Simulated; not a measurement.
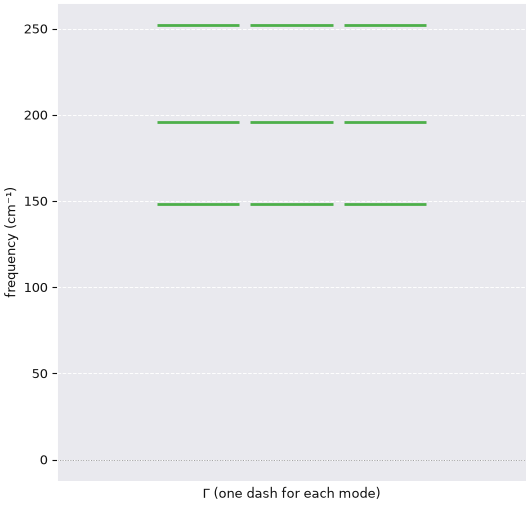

The plot gives the computed zone-centre optical phonon frequencies (the three acoustic modes are left out).

Method: harmonic phonon frequencies at the zone centre with atoms at rest in the given cell, without the long-range term of polar modes, the three translations left out, imaginary frequencies are negative; plane waves with PAW datasets, Γ-centred k mesh. Level: PBEsol, no spin polarisation.

### For which of these solids was it computed?
A. NbRh, P4/mmm (No. 123), 15.7 Å³/atom
B. LiZn, Fd-3m (No. 227), 13.6 Å³/atom
C. Cu₃Pt, Pm-3m (No. 221), 12.1 Å³/atom

C, Cu₃Pt: modes from 148.4 to 252.1 cm⁻¹. The others give: NbRh, modes from 147.3 to 206.1 cm⁻¹; LiZn, modes from 153.4 to 424.2 cm⁻¹.

For Cu₃Pt, limits of the calculation: metal sensitive to the k mesh.

For LiZn, limits of the calculation: metal sensitive to the k mesh.

For NbRh, limits of the calculation: metal sensitive to the k mesh.

Time and hardware: 3 timed runs behind this (PBEsol phonon) took 59 s to 5.3 min of wall time each, on one thread of Arm Neoverse V1 or Arm Neoverse V2. The hosts were shared, and the program was a development build.
